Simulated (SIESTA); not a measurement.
# Sb (I4/mmm) in SIESTA: notebook, part 2 of 2

SIESTA 5.4.2.

### 3 Single point, LDA, 25.34 Å³/atom

Input file Sb.fdf:

```
SystemName                      Sb
SystemLabel                     Sb
NumberOfSpecies                 1
NumberOfAtoms                   1
%block ChemicalSpeciesLabel
  1  51 Sb
%endblock ChemicalSpeciesLabel

LatticeConstant                 1.0 Ang
%block LatticeVectors
    -1.5443568632     1.5443568632     2.6565772150
     1.5443568632    -1.5443568632     2.6565772150
     1.5443568632     1.5443568632    -2.6565772150
%endblock LatticeVectors
AtomicCoordinatesFormat         Fractional
%block AtomicCoordinatesAndAtomicSpecies
     0.0000000000     0.0000000000     0.0000000000  1  Sb
%endblock AtomicCoordinatesAndAtomicSpecies

%block kgrid.MonkhorstPack
   12   0   0  0.0
    0  12   0  0.0
    0   0  12  0.0
%endblock kgrid.MonkhorstPack
XC.Functional                   LDA
XC.Authors                      PW92
PAO.BasisSize                   DZP
PAO.EnergyShift                 0.003 Ry
Mesh.Cutoff                     500 Ry
OccupationFunction              FD
ElectronicTemperature           0.05 eV
MaxSCFIterations                120
SCF.MustConverge                false
SCF.Mixer.Method                Pulay
SCF.Mixer.Weight                0.25
SCF.Mixer.History               8
SCF.DM.Tolerance                5.0e-05
SCF.H.Tolerance                 1.0e-03 eV
WriteForces                     true
Charge.Mulliken                 end
%block PAO.Basis
  Sb 4
  n=5 0 2
    5.972 0.000
  n=5 1 2
    7.827 0.000
  n=4 2 2
    3.490 0.000
  n=5 2 1
    7.827
%endblock PAO.Basis
```

Potentials or basis: PseudoDojo 0.4 standard (LDA files), DZP (energy shift 0.003 Ry; two zetas on semicore shells).

The run is started by

```bash
$ siesta Sb.fdf > Sb.out 2>&1
```

It took 17 s on 1 thread of Arm Neoverse V2, shared host; peak memory 0.2 GiB.

The run converged. Its results:

- Free energy: -2468.5045 eV
- Pressure: 4.1 GPa
- Band gap on the k mesh: none (metal or under the smearing width)

Caveat: the basis of atomic orbitals isn't converged, which shifts pressures, moduli and gaps.

### 4 Single point, LDA, 25.88 Å³/atom

Sb.fdf, as its differences from that of step 3:

```diff
@@ -10,5 +10,5 @@
 %block LatticeVectors
-    -1.5443568632     1.5443568632     2.6565772150
-     1.5443568632    -1.5443568632     2.6565772150
-     1.5443568632     1.5443568632    -2.6565772150
+    -1.5552329741     1.5552329741     2.6752861216
+     1.5552329741    -1.5552329741     2.6752861216
+     1.5552329741     1.5552329741    -2.6752861216
 %endblock LatticeVectors
```

The run is started by

```bash
$ siesta < Sb.fdf > Sb.out 2>&1
```

Wall time 16 s (1 thread of Arm Neoverse V2, shared host); peak memory 0.19 GiB.

Results (log left out):

```
Free energy            : -2468.5152 eV
Pressure               : 2.4 GPa
Band gap on the k mesh : none (metal or under the smearing width)
```

Caveat: the basis of atomic orbitals isn't converged, which shifts pressures, moduli and gaps.

### 5 Single point, LDA, 26.42 Å³/atom

Sb.fdf, as its differences from that of step 4:

```diff
@@ -10,5 +10,5 @@
 %block LatticeVectors
-    -1.5552329741     1.5552329741     2.6752861216
-     1.5552329741    -1.5552329741     2.6752861216
-     1.5552329741     1.5552329741    -2.6752861216
+    -1.5659590577     1.5659590577     2.6937369538
+     1.5659590577    -1.5659590577     2.6937369538
+     1.5659590577     1.5659590577    -2.6937369538
 %endblock LatticeVectors
```

The run is started by

```bash
$ siesta < Sb.fdf > Sb.out 2>&1
```

It took 16 s on 1 thread of Arm Neoverse V2, shared host; peak memory 0.19 GiB.

It converged, with:

```
Free energy            : -2468.5204 eV
Pressure               : 0.8 GPa
Band gap on the k mesh : none (metal or under the smearing width)
```

Caveat: the basis of atomic orbitals isn't converged, which shifts pressures, moduli and gaps.

### 6 Single point, LDA, 26.96 Å³/atom

Sb.fdf, as its differences from that of step 5:

```diff
@@ -10,5 +10,5 @@
 %block LatticeVectors
-    -1.5659590577     1.5659590577     2.6937369538
-     1.5659590577    -1.5659590577     2.6937369538
-     1.5659590577     1.5659590577    -2.6937369538
+    -1.5765401831     1.5765401831     2.7119384313
+     1.5765401831    -1.5765401831     2.7119384313
+     1.5765401831     1.5765401831    -2.7119384313
 %endblock LatticeVectors
```

Potentials or basis: PseudoDojo 0.4 standard (LDA files), DZP (energy shift 0.003 Ry; two zetas on semicore shells).

The run is started by

```bash
$ siesta < Sb.fdf > Sb.out 2>&1
```

Run time: 15 s. Hardware: 1 thread of Arm Neoverse V2, shared host; peak memory 0.19 GiB.

The run converged. Its results:

```yaml
Free_energy: -2468.5207 eV
Pressure: -0.6 GPa
Band_gap_on_the_k_mesh: none (metal or under the smearing width)
```

Caveat: the basis of atomic orbitals isn't converged, which shifts pressures, moduli and gaps.

### 7 Single point, LDA, 27.50 Å³/atom

Sb.fdf, as its differences from that of step 6:

```diff
@@ -10,5 +10,5 @@
 %block LatticeVectors
-    -1.5765401831     1.5765401831     2.7119384313
-     1.5765401831    -1.5765401831     2.7119384313
-     1.5765401831     1.5765401831    -2.7119384313
+    -1.5869811508     1.5869811508     2.7298988119
+     1.5869811508    -1.5869811508     2.7298988119
+     1.5869811508     1.5869811508    -2.7298988119
 %endblock LatticeVectors
```

The run is started by

```bash
$ siesta < Sb.fdf > Sb.out 2>&1
```

Run time: 16 s. Hardware: 1 thread of Arm Neoverse V2, shared host; peak memory 0.19 GiB.

It converged, with:

| Quantity | Value |
| --- | --- |
| Free energy | -2468.5164 eV |
| Pressure | -1.9 GPa |
| Band gap on the k mesh | none (metal or under the smearing width) |

Caveat: the basis of atomic orbitals isn't converged, which shifts pressures, moduli and gaps.

### 8 Single point, LDA, 28.04 Å³/atom

Sb.fdf, as its differences from that of step 7:

```diff
@@ -10,5 +10,5 @@
 %block LatticeVectors
-    -1.5869811508     1.5869811508     2.7298988119
-     1.5869811508    -1.5869811508     2.7298988119
-     1.5869811508     1.5869811508    -2.7298988119
+    -1.5972865120     1.5972865120     2.7476259243
+     1.5972865120    -1.5972865120     2.7476259243
+     1.5972865120     1.5972865120    -2.7476259243
 %endblock LatticeVectors
```

The run is started by

```bash
$ siesta Sb.fdf > Sb.out 2>&1
```

Wall time 16 s (1 thread of Arm Neoverse V2, shared host); peak memory 0.19 GiB.

Results (log left out):

```
Free energy            : -2468.5083 eV
Pressure               : -3.0 GPa
Band gap on the k mesh : none (metal or under the smearing width)
```

Caveat: the basis of atomic orbitals isn't converged, which shifts pressures, moduli and gaps.

### 9 Single point, LDA, 28.58 Å³/atom

Sb.fdf, as its differences from that of step 8:

```diff
@@ -10,5 +10,5 @@
 %block LatticeVectors
-    -1.5972865120     1.5972865120     2.7476259243
-     1.5972865120    -1.5972865120     2.7476259243
-     1.5972865120     1.5972865120    -2.7476259243
+    -1.6074605858     1.6074605858     2.7651271982
+     1.6074605858    -1.6074605858     2.7651271982
+     1.6074605858     1.6074605858    -2.7651271982
 %endblock LatticeVectors
```

Potentials or basis: PseudoDojo 0.4 standard (LDA files), DZP (energy shift 0.003 Ry; two zetas on semicore shells).

The run is started by

```bash
$ siesta Sb.fdf > Sb.out 2>&1
```

It took 15 s on 1 thread of Arm Neoverse V2, shared host; peak memory 0.19 GiB.

It converged, with:

```yaml
Free_energy: -2468.4964 eV
Pressure: -4.0 GPa
Band_gap_on_the_k_mesh: none (metal or under the smearing width)
```

Caveat: the basis of atomic orbitals isn't converged, which shifts pressures, moduli and gaps.

### 10 Equation of state, LDA

Potentials or basis: PseudoDojo 0.4 standard (LDA files), DZP (energy shift 0.003 Ry; two zetas on semicore shells).

No new run: the results of the series are fitted here.

Results:

- Equilibrium volume: 26.72 Å³/atom
- Bulk modulus at fixed shape and positions: 69 GPa
- Pressure derivative of the bulk modulus: 4.3

Energy against volume, from the lowest point:
| volume (Å³/atom) | energy (meV/atom) |
| --- | --- |
| 25.344 | 16.20 |
| 25.883 | 5.45 |
| 26.423 | 0.28 |
| 26.962 | 0.00 |
| 27.501 | 4.22 |
| 28.040 | 12.40 |
| 28.580 | 24.22 |

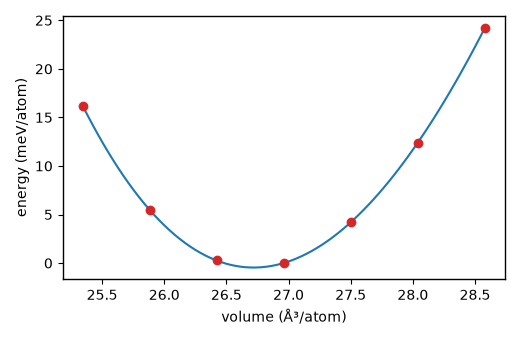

E(V) and its fit.

Caveat: the cell was scaled at fixed shape and fractional positions, which overstates the stiffness of a crystal with free parameters, most of all of layers and chains; the basis of atomic orbitals isn't converged, which shifts pressures, moduli and gaps.
